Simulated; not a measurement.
# AlCr3B4: one candidate structure, part 2 of 3

Where does AlCr3B4 go from the start given, structure reported for this formula (Pmmm, No. 47)?

DFT PBE, scalar-relativistic, plane waves, PAW. The steps go on from the part before.

### 3 Coarse relaxation

File input.yaml:

```yaml
crystal:
  lattice:
    - [2.9556, 0.0, 0.0]
    - [0.0, 2.9778, 0.0]
    - [0.0, 0.0, 8.0539]
  atoms:
    - { symbol: Al, position: [0.5, 0.5, 0.5] }
    - { symbol: Cr, position: [0.5, 0.0, 0.0], spin: 0.22 }
    - { symbol: Cr, position: [0.0, 0.0, 0.29923] }
    - { symbol: Cr, position: [0.0, 0.0, 0.70077] }
    - { symbol: B, position: [0.0, 0.5, 0.1077] }
    - { symbol: B, position: [0.0, 0.5, 0.8923] }
    - { symbol: B, position: [0.5, 0.5, 0.2214] }
    - { symbol: B, position: [0.5, 0.5, 0.7786] }
basis:
  ecutwfc: 420
kpoints:
  mp_grid: { grid: [6, 6, 2] }
hamiltonian:
  xc: pbe
scf:
  occupations: { method: gaussian, width: 0.1 }
  lower_state_search: "off"
output:
  forces: true
  stress: true
  eigenvalues: true
  populations: true
magnetization:
  spin_polarized: true
relax:
  adjacent_minimum: "off"
  f_tol: 0.04
  max_steps: 70
  cell: { stress_tol: 0.4 }
```

Started as:

```bash
> dft run input.yaml --threads 1 --pin off --max-ram 2560MiB --backend cpu --events-out ev --progress --plain --runs-dir out
```

What it wrote:

```text
Warning: RAYON_NUM_THREADS=1 ignored (pool sized by the plan → 1); use --threads N
Engine: dft, aarch64-unknown-linux-gnu
Pseudopotentials: kind: paw
Pseudopotential: Al, paw, valence charge 3, recommended cutoff 420 eV (normal), Al.paw
Pseudopotential: Cr, paw, valence charge 14, recommended cutoff 420 eV (normal), Cr.paw
Pseudopotential: B, paw, valence charge 3, recommended cutoff 420 eV (normal), B.paw
Functional definition: PBE
  parameter kappa = 0.804
  parameter beta = 0.06672455060314922
  exchange = pbe_x(kappa = kappa, mu = beta*pi^2/3)
  correlation = pbe_c(beta = beta)
Crystal: 8 atoms, lattice volume = 70.884 Å³
Basis set: ecut = 420 eV, 1355 PW (Γ), exchange–correlation on 40×40×108 points (8 copies of the dense FFT grid, shifted against one another)
Bands: 37, of which v1, the nominal top of the filled ones, is band 29 counted from 1 (28 counted from 0)
Symmetry: 8 space group operations
Space group: Pmmm (ITA 47), of the structure as read, at distance tolerance 4.1e-5 Å
Magnetic group: BNS 47.249 (UNI 347), of the structure as read, at distance tolerance 4.1e-5 Å
k-points: 32 of 72
Non-local potential: Al, projectors of the file, l = 0: 2, l = 1: 2, l = 2: 1
Non-local potential: Cr, projectors of the file, l = 0: 3, l = 1: 2, l = 2: 3, l = 3: 1
Non-local potential: B, projectors of the file, l = 0: 2, l = 1: 2, l = 2: 1
PAW form: soft (Blöchl's): semilocal exchange-correlation on the pseudo side does not see the compensation charge
PAW one-centre angular grid: Al, 110 points (default); XC on 64 Gauss nodes
PAW one-centre angular grid: Cr, 590 points (default); XC on 64 Gauss nodes
PAW one-centre angular grid: B, 110 points (default); XC on 64 Gauss nodes
Initial density: superposition of atomic densities (chi_scale 0.1, normalization cell)
Starting moments: Σ|m| = 0.22 μB on 1 of 8 sites
Initial wavefunctions: pseudopotential atomic-orbital guess
Functional: x = pbe(κ = 0.804, μ = 0.2195149727645171), c = pbe(β = 0.06672455060314922)
SCF iter   1: F=—  HF=-11313.586488 eV  |F-HF|=—  |Δ(HF+E_count)|=         —  Δρ=1.58e-1 (↑1.58e-1 ↓1.50e-1)  dr2=8.37e1  dr2_m=2.46e-2  M=0.077 μB ∫|m|=0.095 μB  β_m=0.30  ethr=3.10e-3  ⟨swp⟩=6.1  Hψ=9391  notcnv=0
preconditioner: auto → Kerker (q_TF=auto, 2.631 Å⁻¹)  [metal: Δε(μ)=0.024 eV  Ē_g=8.669 eV  σ=0.100 eV  W_gap=0.13  n_scr=22 (ndim 8)  ℏωp=25.3 eV  f_vac=0.000  D(μ)=3.70/eV (n_scr^D=30)]
spin=Collinear: Kerker preconditioning applied to the charge; magnetization (m = ρ↑ − ρ↓) channel mixes plain (no charge-response kernel on spin).
SCF iter   2: F=—  HF=-11299.944710 eV  |F-HF|=—  |Δ(HF+E_count)|=    1.36e1  Δρ=5.05e-2 (↑5.01e-2 ↓5.05e-2)  dr2=1.43e1  dr2_m=1.96e-3  M=0.113 μB ∫|m|=0.159 μB  β_m=0.30  ethr=3.10e-3  ⟨swp⟩=4.0  Hψ=6175  notcnv=0  defer=124
SCF iter   3: F=—  HF=-11299.107998 eV  |F-HF|=—  |Δ(HF+E_count)|=   8.37e-1  Δρ=6.02e-2 (↑6.02e-2 ↓5.55e-2)  dr2=1.40e1  dr2_m=7.73e-3  M=0.058 μB ∫|m|=0.110 μB  β_m=0.30  ethr=3.10e-3  ⟨swp⟩=3.8  Hψ=5168  notcnv=0  defer=141
SCF iter   4: F=—  HF=-11298.273279 eV  |F-HF|=—  |Δ(HF+E_count)|=   8.35e-1  Δρ=2.31e-2 (↑2.26e-2 ↓2.31e-2)  dr2=2.90e0  dr2_m=4.37e-4  M=0.126 μB ∫|m|=0.152 μB  β_m=0.30  ethr=3.10e-3  ⟨swp⟩=2.9  Hψ=3943  notcnv=0  defer=121
SCF iter   5: F=—  HF=-11298.009673 eV  |F-HF|=—  |Δ(HF+E_count)|=   2.64e-1  Δρ=7.09e-3 (↑7.09e-3 ↓6.01e-3)  dr2=1.24e-1  dr2_m=5.39e-4  M=0.116 μB ∫|m|=0.142 μB  β_m=0.30  ethr=3.10e-3  ⟨swp⟩=2.4  Hψ=4621  notcnv=0  defer=121
SCF iter   6: F=—  HF=-11297.982983 eV  |F-HF|=—  |Δ(HF+E_count)|=   2.67e-2  Δρ=6.02e-3 (↑5.87e-3 ↓6.02e-3)  dr2=1.83e-1  dr2_m=1.69e-4  M=0.131 μB ∫|m|=0.152 μB  β_m=1.00  ethr=2.17e-4  ⟨swp⟩=2.2  Hψ=4179  notcnv=0  defer=118
SCF iter   7: F=—  HF=-11297.950513 eV  |F-HF|=—  |Δ(HF+E_count)|=   3.25e-2  Δρ=3.25e-3 (↑3.09e-3 ↓3.25e-3)  dr2=2.55e-2  dr2_m=2.04e-5  M=0.137 μB ∫|m|=0.158 μB  β_m=1.00  ethr=2.17e-4  ⟨swp⟩=2.0  Hψ=3471  notcnv=0  defer=118
SCF iter   8: F=—  HF=-11297.949788 eV  |F-HF|=—  |Δ(HF+E_count)|=   7.25e-4  Δρ=1.38e-3 (↑1.38e-3 ↓1.04e-3)  dr2=6.72e-3  dr2_m=7.08e-5  M=0.148 μB ∫|m|=0.167 μB  β_m=1.00  ethr=4.48e-5  ⟨swp⟩=2.1  Hψ=3694  notcnv=0  defer=117
SCF iter   9: F=—  HF=-11297.951687 eV  |F-HF|=—  |Δ(HF+E_count)|=   1.90e-3  Δρ=4.99e-4 (↑2.61e-4 ↓4.99e-4)  dr2=3.84e-4  dr2_m=1.51e-5  M=0.154 μB ∫|m|=0.173 μB  β_m=1.00  ethr=1.18e-5  ⟨swp⟩=2.0  Hψ=4106  notcnv=0  defer=117
SCF iter  10: F=—  HF=-11297.951650 eV  |F-HF|=—  |Δ(HF+E_count)|=   3.68e-5  Δρ=2.92e-4 (↑1.41e-4 ↓2.92e-4)  dr2=6.92e-5  dr2_m=1.85e-5  M=0.160 μB ∫|m|=0.179 μB  β_m=1.00  ethr=6.74e-7  ⟨swp⟩=1.5  Hψ=2416  notcnv=0  defer=117
SCF iter  11: F=—  HF=-11297.951637 eV  |F-HF|=—  |Δ(HF+E_count)|=   1.32e-5  Δρ=2.28e-4 (↑2.28e-4 ↓1.29e-4)  dr2=1.15e-5  dr2_m=1.84e-5  M=0.167 μB ∫|m|=0.185 μB  β_m=1.00  ethr=1.21e-7  ⟨swp⟩=2.0  Hψ=4142  notcnv=0  defer=117
SCF iter  12: F=—  HF=-11297.951684 eV  |F-HF|=—  |Δ(HF+E_count)|=   4.70e-5  Δρ=2.33e-4 (↑2.33e-4 ↓1.19e-4)  dr2=1.72e-5  dr2_m=1.89e-5  M=0.173 μB ∫|m|=0.191 μB  β_m=1.00  ethr=2.01e-8  ⟨swp⟩=2.0  Hψ=3951  notcnv=0  defer=117
SCF iter  13: F=—  HF=-11297.951719 eV  |F-HF|=—  |Δ(HF+E_count)|=   3.55e-5  Δρ=2.09e-4 (↑2.09e-4 ↓1.27e-4)  dr2=8.25e-6  dr2_m=1.81e-5  M=0.179 μB ∫|m|=0.198 μB  β_m=1.00  ethr=2.01e-8  ⟨swp⟩=2.0  Hψ=3262  notcnv=0  defer=117
SCF iter  14: F=—  HF=-11297.951749 eV  |F-HF|=—  |Δ(HF+E_count)|=   2.99e-5  Δρ=1.92e-4 (↑1.92e-4 ↓1.42e-4)  dr2=6.47e-6  dr2_m=1.77e-5  M=0.185 μB ∫|m|=0.204 μB  β_m=0.30  ethr=1.45e-8  ⟨swp⟩=2.0  Hψ=3284  notcnv=0  defer=117
Mixer restart at iter 14: flushing history
spin-set hold released at iteration 14 (site moments contracting): the magnetisation degrees of freedom join the quasi-Newton model from the next iteration; the mixer history was flushed
SCF iter  15: F=—  HF=-11297.951787 eV  |F-HF|=—  |Δ(HF+E_count)|=   3.75e-5  Δρ=2.29e-4 (↑2.29e-4 ↓2.24e-4)  dr2=2.86e-6  dr2_m=3.27e-5  M=0.189 μB ∫|m|=0.208 μB  β_m=0.65  ethr=1.14e-8  ⟨swp⟩=2.0  Hψ=3256  notcnv=0  defer=117
SCF iter  16: F=—  HF=-11297.951846 eV  |F-HF|=—  |Δ(HF+E_count)|=   5.94e-5  Δρ=4.28e-4 (↑4.28e-4 ↓3.01e-4)  dr2=1.29e-4  dr2_m=7.34e-5  M=0.198 μB ∫|m|=0.218 μB  β_m=0.34  ethr=5.02e-9  ⟨swp⟩=2.3  Hψ=4142  notcnv=0  defer=117
SCF iter  17: F=—  HF=-11297.951885 eV  |F-HF|=—  |Δ(HF+E_count)|=   3.90e-5  Δρ=3.66e-4 (↑3.66e-4 ↓3.43e-4)  dr2=6.41e-6  dr2_m=8.11e-5  M=0.207 μB ∫|m|=0.227 μB  β_m=0.04  ethr=5.02e-9  ⟨swp⟩=2.2  Hψ=4162  notcnv=0  defer=117
SCF iter  18: F=—  HF=-11297.951876 eV  |F-HF|=—  |Δ(HF+E_count)|=   9.26e-6  Δρ=2.19e-4 (↑2.19e-4 ↓2.04e-4)  dr2=1.23e-6  dr2_m=2.88e-5  M=0.210 μB ∫|m|=0.232 μB  β_m=0.03  ethr=5.02e-9  ⟨swp⟩=2.0  Hψ=4085  notcnv=0  defer=117
SCF iter  19: F=—  HF=-11297.951932 eV  |F-HF|=—  |Δ(HF+E_count)|=   5.63e-5  Δρ=1.92e-4 (↑1.64e-4 ↓1.92e-4)  dr2=1.23e-6  dr2_m=2.03e-5  M=0.224 μB ∫|m|=0.247 μB  β_m=0.11  ethr=2.16e-9  ⟨swp⟩=2.8  Hψ=4453  notcnv=0  defer=117
SCF iter  20: F=—  HF=-11297.952087 eV  |F-HF|=—  |Δ(HF+E_count)|=   1.55e-4  Δρ=1.65e-4 (↑1.65e-4 ↓1.42e-4)  dr2=1.42e-5  dr2_m=1.16e-5  M=0.278 μB ∫|m|=0.307 μB  β_m=0.69  ethr=2.16e-9  ⟨swp⟩=3.3  Hψ=5473  notcnv=0  defer=117
SCF iter  21: F=—  HF=-11297.952045 eV  |F-HF|=—  |Δ(HF+E_count)|=   4.21e-5  Δρ=4.57e-4 (↑1.21e-4 ↓4.57e-4)  dr2=2.15e-4  dr2_m=4.21e-5  M=0.351 μB ∫|m|=0.395 μB  β_m=0.62  ethr=2.16e-9  ⟨swp⟩=3.7  Hψ=5701  notcnv=0  defer=117  recentre
SCF iter  22: F=—  HF=-11297.952125 eV  |F-HF|=—  |Δ(HF+E_count)|=   7.96e-5  Δρ=1.40e-4 (↑3.65e-5 ↓1.40e-4)  dr2=2.39e-5  dr2_m=4.27e-6  M=0.321 μB ∫|m|=0.360 μB  β_m=0.81  ethr=2.16e-9  ⟨swp⟩=3.0  Hψ=4969  notcnv=0  defer=117
SCF iter  23: F=—  HF=-11297.952134 eV  |F-HF|=—  |Δ(HF+E_count)|=   9.49e-6  Δρ=6.11e-5 (↑3.45e-5 ↓6.11e-5)  dr2=4.81e-6  dr2_m=9.85e-7  M=0.309 μB ∫|m|=0.347 μB  β_m=0.90  ethr=2.16e-9  ⟨swp⟩=2.8  Hψ=4381  notcnv=0  defer=117
SCF iter  24: F=—  HF=-11297.952135 eV  |F-HF|=—  |Δ(HF+E_count)|=   2.74e-7  Δρ=5.39e-5 (↑5.39e-5 ↓3.53e-5)  dr2=5.49e-7  dr2_m=1.24e-6  M=0.313 μB ∫|m|=0.352 μB  β_m=0.95  ethr=2.16e-9  ⟨swp⟩=2.1  Hψ=3936  notcnv=0  defer=117
SCF iter  25: F=—  HF=-11297.952136 eV  |F-HF|=—  |Δ(HF+E_count)|=   1.59e-6  Δρ=8.03e-5 (↑6.02e-5 ↓8.03e-5)  dr2=1.88e-5  dr2_m=5.84e-7  M=0.305 μB ∫|m|=0.342 μB  β_m=0.76  ethr=9.63e-10  ⟨swp⟩=3.0  Hψ=4551  notcnv=0  defer=117  recentre
SCF iter  26: F=—  HF=-11297.952136 eV  |F-HF|=—  |Δ(HF+E_count)|=   2.29e-7  Δρ=3.78e-5 (↑3.78e-5 ↓7.99e-6)  dr2=1.77e-6  dr2_m=1.96e-7  M=0.308 μB ∫|m|=0.346 μB  β_m=0.75  ethr=9.63e-10  ⟨swp⟩=2.7  Hψ=4281  notcnv=0  defer=117
iter 27 did not close the SCF: its close was put off for a magnetic moment that had not settled (scf_convergence_deferred on its scf_iter line)
SCF iter  27: F=-11297.952137 eV  HF=-11297.952137 eV  |F-HF|=3.41e-8  |Δ(HF+E_count)|=   3.42e-7  Δρ=7.11e-6 (↑6.04e-6 ↓7.11e-6)  dr2=4.76e-8  dr2_m=1.89e-8  M=0.310 μB ∫|m|=0.349 μB  β_m=0.86  ethr=1.75e-10  ⟨swp⟩=8.9  Hψ=11090  notcnv=0
iter 28 did not close the SCF: its close was put off for a magnetic moment that had not settled (scf_convergence_deferred on its scf_iter line)
SCF iter  28: F=-11297.952137 eV  HF=-11297.952137 eV  |F-HF|=2.55e-8  |Δ(HF+E_count)|=   6.39e-8  Δρ=4.72e-6 (↑4.72e-6 ↓2.15e-6)  dr2=2.72e-8  dr2_m=4.04e-9  M=0.311 μB ∫|m|=0.350 μB  β_m=0.80  ethr=8.35e-11  ⟨swp⟩=1.6  Hψ=6867  notcnv=0
iter 29 did not close the SCF: its close was put off for a magnetic moment that had not settled (scf_convergence_deferred on its scf_iter line)
SCF iter  29: F=-11297.952137 eV  HF=-11297.952137 eV  |F-HF|=5.62e-9  |Δ(HF+E_count)|=   6.73e-9  Δρ=2.29e-6 (↑2.29e-6 ↓9.65e-7)  dr2=6.15e-9  dr2_m=1.02e-9  M=0.311 μB ∫|m|=0.350 μB  β_m=0.90  ethr=4.78e-11  ⟨swp⟩=1.9  Hψ=6275  notcnv=0
SCF iter  30: F=-11297.952137 eV  HF=-11297.952137 eV  |F-HF|=3.86e-9  |Δ(HF+E_count)|=   3.52e-9  Δρ=1.11e-6 (↑8.03e-7 ↓1.11e-6)  dr2=4.08e-9  dr2_m=7.85e-11  M=0.311 μB ∫|m|=0.350 μB  ethr=1.08e-11  ⟨swp⟩=1.2  Hψ=6617  notcnv=0
SCF 1 converged in 30 iterations: F = -11297.952137 eV  dr2 = 4.08e-9
relax step   1: F+E_penalty+E_count = -11297.95213673 eV  Δ(F+E_penalty+E_count) = +0.000e0 eV  max|allowed force component| = 3.332e-1 eV/Å  Δτ_max = 0.0000 Å  P = -4.320 GPa  Ω = 70.884 Å³  (30 SCF iters, dr2 threshold 1.00e-7 eV, accepted)
[... 28 lines left out ...]
relax step   2: F+E_penalty+E_count = -11297.98195796 eV  Δ(F+E_penalty+E_count) = -2.982e-2 eV  max|allowed force component| = 1.894e-1 eV/Å  Δτ_max = 0.0073 Å  P = -1.747 GPa  Ω = 70.160 Å³  energy of the carried Pulay correction = +8.820e-4 eV  (14 SCF iters, dr2 threshold 8.00e-7 eV, accepted)
[... 28 lines left out ...]
relax step   3: F+E_penalty+E_count = -11297.98862974 eV  Δ(F+E_penalty+E_count) = -6.672e-3 eV  max|allowed force component| = 3.030e-2 eV/Å  Δτ_max = 0.0086 Å  P = +0.136 GPa  Ω = 69.694 Å³  energy of the carried Pulay correction = +1.454e-3 eV  (19 SCF iters, dr2 threshold 8.00e-7 eV, accepted)
[... 23 lines left out ...]
relax step   4: F+E_penalty+E_count = -11297.98729525 eV  Δ(F+E_penalty+E_count) = +1.334e-3 eV  max|allowed force component| = 3.026e-2 eV/Å  Δτ_max = 0.0000 Å  P = +0.121 GPa  Ω = 69.694 Å³  stress off target by 1.56e-1 GPa  SCF on the basis re-selected at this cell (its energy is not comparable with the rows above)  (11 SCF iters)
basis re-selected at this cell: Δ(F+E_penalty+E_count) = +1.334e-3 eV, ΔP = -0.015 GPa vs the last step (what re-selecting the basis moved, of the pressure what is left beyond the Pulay correction that the steps carried, after the strain that the cell walked since its last selection, with what the two solves' SCF thresholds leave and, on support functions, any second-order correction that the steps lacked; it is no measure of the basis error at this ecutwfc). The dense FFT grid was sized anew with the basis: this SCF ran on 20×20×60 points, the steps before it on 20×20×54, so part of this shift can come from that change (see relax.cell in the input reference). This SCF's stress stands 1.56e-1 GPa from its target on what of the cell is left free (relax.cell.stress_tol is 4.00e-1 GPa) and its largest allowed force component is 3.03e-2 eV/Å (relax.f_tol is 4.00e-2 eV/Å): within both
SCF converged after 11 iterations
Magnetization: 0.0949 μB (28.5474 up, 28.4526 down)
Absolute magnetization: 0.1076 μB (∫|ρ↑−ρ↓|, with the PAW one-centre terms)
Spin contamination: 0.0007 ħ² per cell (⟨S²⟩ above its minimum at these occupations)
Per-site moments (μB) at R_I (Å): [(-0.0002527727085230721, 0.9272743453818746), (0.05129198781554564, 0.9282099870594759), (0.01926030490669253, 0.8759383693547448), (0.019260304906692543, 0.8759383693547451), (-0.0004452344645096306, 0.7162595681410906), (-0.0004452344645096185, 0.7162595681410906), (-0.0011040452933638004, 0.7162595681410906), (-0.0011040452933637997, 0.7162595681410906)]
Free energy (F): -11297.987295 eV
Harris-Foulkes:  -11297.987295 eV  (|F-HF|=2.58e-10)
Internal energy: -11297.964626 eV  (E = F + TS)
E sigma→0 (E₀):  -11297.975961 eV
Entropy (-TS):   -0.022669 eV (-2.834 meV/atom)
Fermi energy:    16.193404 eV
--- Per-component energies (eV) ---
  E_band       = -446.111251
  E_kinetic    = 1266.202704
  E_local      = -5109.800884  (includes V_loc(G=0)·N_el)
  E_nonlocal   = 291.411998
  E_hartree    = 2284.469508
  E_xc         = -595.380657
  E_vxc        = -726.984638  (∫ρ·V_xc dr)
  E_paw        = -4368.860644  (= ΣΔE_a)
  E_vpaw       = -735.881880  (= ΣTr[D̂ρ^β])
  E_aug_tail   = 0.001028  (compensation charges beyond the density's cutoff)
  E_ewald      = -5066.007679
  E_smearing   = -0.022669  (= −TS)
  E_closure    = -0.000000  (closes the sum)
  Σ components = -11297.987295   (vs F -11297.987295, Δ=0.00e0)
--- Forces (eV/Å), atoms counted from 1 ---
  atom   1  Al     0.00000000     0.00000000     0.00000000
  atom   2  Cr    -0.00000000     0.00000000     0.00000000
  atom   3  Cr    -0.00000000     0.00000000     0.00680031
  atom   4  Cr     0.00000000    -0.00000000    -0.00680031
  atom   5  B     -0.00000000     0.00000000     0.01228162
  atom   6  B      0.00000000    -0.00000000    -0.01228162
  atom   7  B     -0.00000000     0.00000000     0.03025722
  atom   8  B      0.00000000    -0.00000000    -0.03025722
  max |Σ_I F_I| component: 6.94e-18 eV/Å
--- Stress (GPa, compression-positive) ---
        0.099878       0.000000      -0.000000
        0.000000       0.106889       0.000000
       -0.000000       0.000000       0.156216
  P = ⅓ Tr σ = 0.1210 GPa (1.210 kbar)
--- Band table (eV; the first three rows and the last of 64) ---
  k-point 0 ↑: bands = ["-56.1457", "-55.4027", "-55.4018", "-27.5330", "-27.5285", "-27.4423", "-26.7726", "-26.7677", "-26.7676", "-26.7672", "-26.7662", "-26.7380", "1.8901", "3.9477", "5.7440", "9.4823", "10.1066", "12.3398", "12.4253", "12.6112", "12.7499", "13.1401", "13.1998", "13.2352", "13.5793", "15.6981", "16.3722", "16.4350", "16.4563", "16.5343", "16.6730", "16.8253", "17.3918", "17.6132", "17.6907", "19.7418", "20.6710"]
[... 3 lines left out ...]
--- Relaxed structure (3 steps of the walk, 3 accepted, 1 SCFs on fresh bases) ---
  F+E_penalty+E_count = -11297.98729525 eV   max|allowed force component| = 3.026e-2 eV/Å   (the final SCF, on the basis selected at the relaxed cell)
  cell:  # Å, volume = 69.6938 Å³
    - [2.934658740764193, 3.09470689711176e-33, 3.3626878933713157e-19]
    - [3.117951752002773e-33, 2.933921992255473, 1.6629076010681458e-33]
    - [9.163199358649077e-19, 4.497579262624334e-33, 8.09445719954971]
  atoms:
    - { symbol: Al, position: [0.5, 0.49999999999999994, 0.49999999999999994] }
    - { symbol: Cr, position: [0.5, 1.3137367182270684e-35, 4.038548426795109e-20] }
    - { symbol: Cr, position: [2.9749916081323537e-19, 1.5158500594927752e-35, 0.2972632691244389] }
    - { symbol: Cr, position: [-2.974991608132354e-19, -1.7179634007584734e-35, 0.702736730875561] }
    - { symbol: B, position: [1.7062633263426292e-20, 0.49999999999999994, 0.10758720100061518] }
    - { symbol: B, position: [-1.7062633263426207e-20, 0.49999999999999994, 0.8924127989993847] }
    - { symbol: B, position: [0.5, 0.49999999999999994, 0.22228677580611397] }
    - { symbol: B, position: [0.5, 0.49999999999999994, 0.777713224193886] }
--- Löwdin populations: 8 sites ---
  site symbol       q [e]    m [muB]
     0     Al      2.7261    -0.0005
     1     Cr     13.3424     0.0568
     2     Cr     13.6200     0.0229
     3     Cr     13.6200     0.0229
     4      B      3.3186    -0.0008
     5      B      3.3186    -0.0008
     6      B      3.4188    -0.0026
     7      B      3.4188    -0.0026
  spilling = 0.003798 (of n_electrons = 57.000000)
```

It took 95 s on 1 thread of Arm Neoverse V1, shared host; peak memory 0.44 GiB.

The steps of the relaxation:

| step | energy from step 1 (eV/cell) | largest force component (eV/Å) | pressure (GPa) | volume (Å³) |
| --- | --- | --- | --- | --- |
| 1 | 0.0000 | 0.3332 | -4.32 | 70.88 |
| 2 | -0.0298 | 0.1894 | -1.75 | 70.16 |
| 3 | -0.0365 | 0.0303 | 0.14 | 69.69 |
| 4 | -0.0352 | 0.0303 | 0.12 | 69.69 |

Step 1 is the start. Step 4 repeats the geometry before it on a plane-wave basis chosen anew for that cell, so its energy need not be comparable with the rows above.

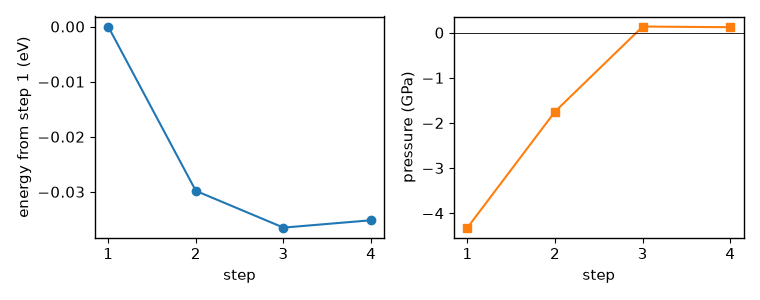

Energy and pressure along the relaxation.

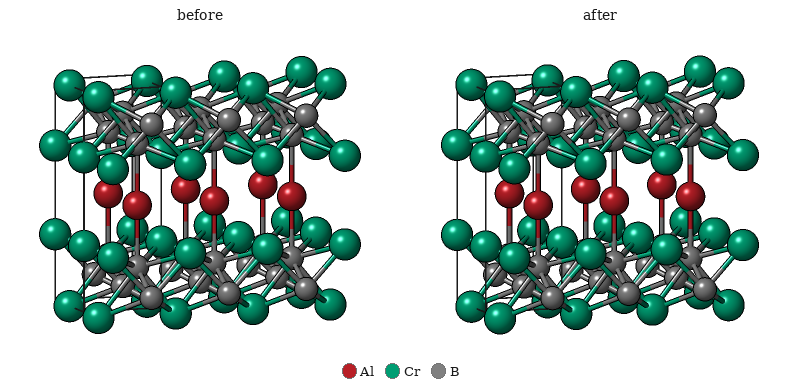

The structure before (left) and after (right) the relaxation, drawn at the same scale. The change is too small to see at this scale.

|  | before | after | change |
| --- | --- | --- | --- |
| a (Å) | 2.956 | 2.935 | -0.7 % |
| b (Å) | 2.978 | 2.934 | -1.5 % |
| c (Å) | 8.054 | 8.094 | +0.5 % |
| volume (Å³/atom) | 8.86 | 8.71 | -1.7 % |
| shortest distance (Å) | 1.735 | 1.736 | +0.1 % |
| space group (0.01 Å) | Pmmm | Pmmm | same |

The run keeps the 8 symmetry operations of the start, so it could not have lowered the symmetry.

By site:

| atom | moment in the atom's sphere (μB) | Löwdin electrons |
| --- | --- | --- |
| Al1 | 0.00 | 2.73 |
| Cr2 | 0.05 | 13.34 |
| Cr3 | 0.02 | 13.62 |
| Cr4 | 0.02 | 13.62 |
| B5 | 0.00 | 3.32 |
| B6 | 0.00 | 3.32 |
| B7 | 0.00 | 3.42 |
| B8 | 0.00 | 3.42 |

The Löwdin counts miss 0.22 of the 57 electrons, which the atomic orbitals do not span, so they are no charges.

(Part 2 of 3 ends here.)
